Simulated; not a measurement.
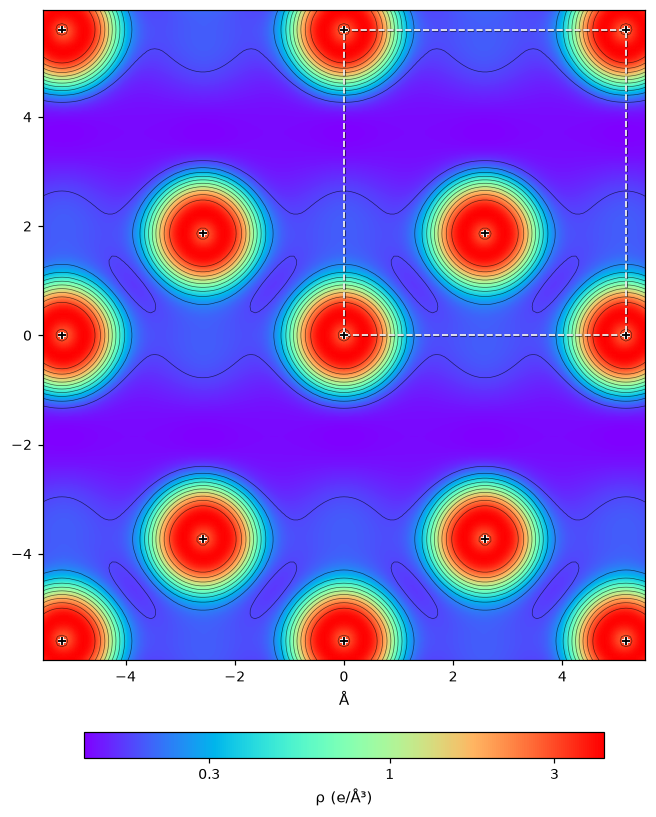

The valence charge density (pseudo) on a plane through atoms (crosses mark nuclei in the plane).

These are results of DFT PBE, scalar-relativistic, plane waves, PAW, not measurements.

Candidates:
A. Zr, a = 3.23 Å, b = 3.23 Å, c = 5.17 Å, α = 90.00°, β = 90.00°, γ = 120.00°. Space group P6₃/mmc.
B. TaAs$_{2}$, a = 9.44 Å, b = 3.42 Å, c = 7.84 Å, α = 90.00°, β = 119.71°, γ = 90.00°. Space group C2/m; a cell that goes back to a database of computed crystals (as listed there, or changed since), not necessarily the ambient phase.

### Which system is this?

Candidate A: Zr on the (110) plane of the conventional cell, which holds Zr. Zr–Zr (3.19 Å): the density is about 0.17 e/Å³ at the midpoint.

Of two timed runs behind this (inputs of 2 to 6 atoms), the shorter needed 11 s of wall time and the longer 33 s, on 1 to 2 threads of AMD EPYC 9R45 (Zen 5) or Arm Neoverse V1. The hosts were shared, so the times are rough. The program was a development build.
